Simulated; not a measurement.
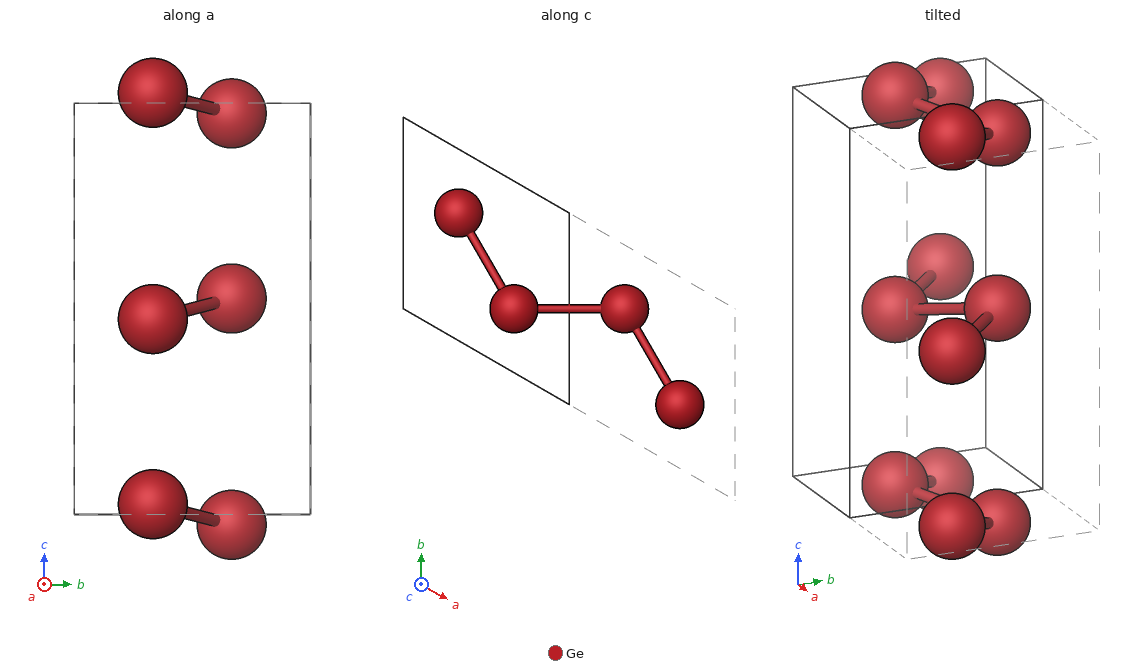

The crystal in a ball-and-stick representation, seen along the a axis, along the c axis and slightly off an axis. Solid lines give the conventional unit cell, repeated here 2×1×1 times.

The element is germanium. The symmetry is that of P6_3/mmc (No. 194), on a primitive hexagonal lattice. The cell holds four atoms. Each Ge has three Ge in a trigonal planar arrangement. The contacts within bonding distance build Ge layers parallel to (001).

It goes back to a structure listed in the Materials Project. The cell was then strained or its atoms displaced on purpose. An electronic-structure calculation with the program was run on it.

At this level of theory the cell isn't at rest (forces up to 1.9 eV/Å), so its distances can differ from those at equilibrium, the more so the softer the solid.

The r2SCAN single point behind this (4 atoms in its input) took 13 s (wall time) on one thread (processor not recorded). The program was a development build.
